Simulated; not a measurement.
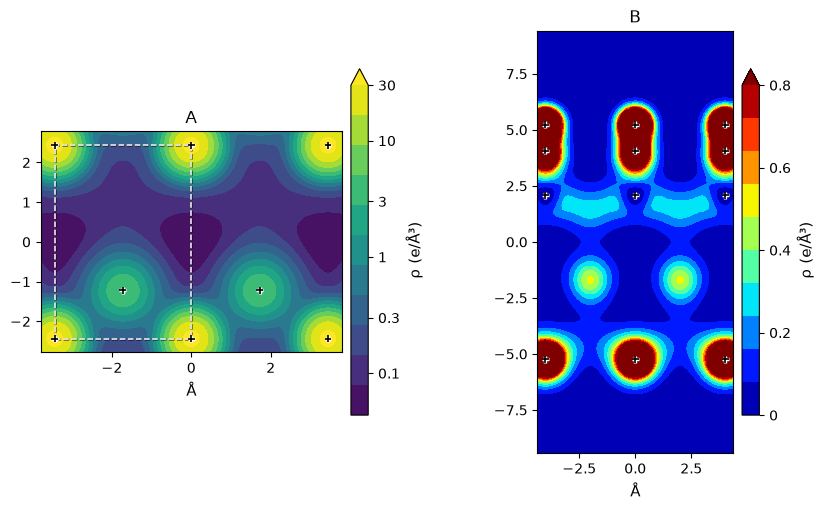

The valence pseudo-density of 2 systems, each on a plane through atoms (crosses mark nuclei in the plane).

Theory: DFT PBEsol, scalar-relativistic, plane waves, PAW.

System 1: Al₃As₃CO (slab), the (010) plane of the calculation cell, a cut from vacuum to vacuum. Relaxed with some atoms or directions held in place (force components of up to 0.5 eV/Å remain).

```yaml
crystal:
  lattice:
    - [4.01255, 0.00000, 0.00000]
    - [-2.00627, 3.47497, 0.00000]
    - [0.00000, 0.00000, 27.52152]
  atoms:
    - { symbol: As, position: [0.00000, 0.00000, 0.30885] }
    - { symbol: Al, position: [0.33333, 0.66667, 0.33861] }
    - { symbol: As, position: [0.33333, 0.66667, 0.42789] }
    - { symbol: Al, position: [0.66664, 0.33327, 0.45517] }
    - { symbol: As, position: [0.66661, 0.33322, 0.54778] }
    - { symbol: Al, position: [0.99993, 0.99986, 0.57406] }
    - { symbol: C, position: [0.00019, 0.00039, 0.64668] }
    - { symbol: O, position: [0.00013, 0.00025, 0.68858] }
```

System 2: HfN, the (101̄) plane of the conventional cell. Space group Cm; a cell that goes back to a database of computed crystals (as listed there, or changed since), not necessarily the ambient phase; not relaxed (largest force 1.4 eV/Å).

Question: Match each panel to its system.

Answer: Panel A is system 2, HfN: the plane holds Hf and N. Hf–N (2.11 Å): ρ at the midpoint is about 0.77 e/Å³. Panel B is system 1, Al₃As₃CO: the plane holds As, Al, C and O. C–O (1.15 Å): the density is about 3.9 e/Å³ at the midpoint.

Wall-clock times: PBEsol single point (4 atoms), 2.4 min; PBEsol relaxation (8 atoms), 3.8 min. They ran on 2 threads of Intel Xeon Platinum 8259CL (Skylake/Cascade Lake). Launch command: `dft run input.yaml --threads 2 --pin off --max-ram 5120MiB --backend cpu --events-out ev --progress --plain --runs-dir out`. The times give a sense of scale, and aren't a controlled comparison. The hosts were shared, so the times are rough. The program was a development build.
